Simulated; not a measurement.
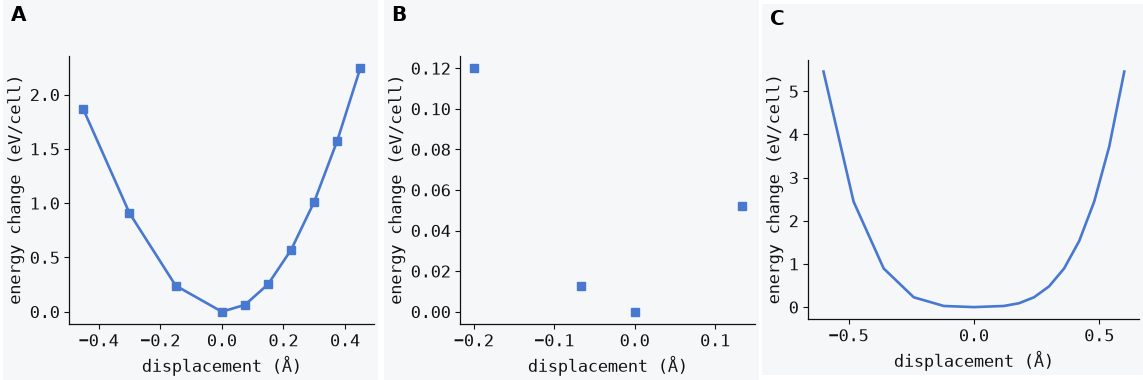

Each panel shows the energy change against displacement for one of these solids: SiNi₂, P6_3/mmc (No. 194), 10.6 Å³/atom, direction [0.0, 1.0, 0.0], moved atom 3; SrTiO₃, Pm-3m (No. 221), 11.8 Å³/atom, direction [1.0, 0.0, 0.0], moved atom 2; WS₂, P-6m2 (No. 187), 48.4 Å³/atom, direction [0.0, 1.0, 0.0], moved atom 1.

Method: one atom of a crystal moved along a line, all else fixed, by plane-wave density functional theory with PAW datasets, free energies less that of the undisturbed cell, pressure positive in compression; scalar-relativistic. Level: PBEsol, no spin polarisation.

Question: Match the panels to the solids.

Answer: A is WS₂ (energy change from 0.00 eV/cell to 2.25 eV/cell); B is SiNi₂ (energy change from 0.0000 eV/cell to 0.1202 eV/cell); C is SrTiO₃ (energy change from 0.00 eV/cell to 5.46 eV/cell).

For SiNi₂, limits of the calculation: no spin polarisation, a magnetic state may lie lower.

For SrTiO₃, limits of the calculation: atoms far too close at some points of the scan.

For WS₂, limits of the calculation: gap closes along the scan on a mesh chosen for the insulator.

Run times: 24 of the runs behind this (PBEsol single point; inputs of 3 to 6 atoms) needed 4.3 to 92 s of wall time each (median 14 s), on 1 to 2 threads of Arm Neoverse V1 or Arm Neoverse V2. The hosts were shared, and the program was a development build.
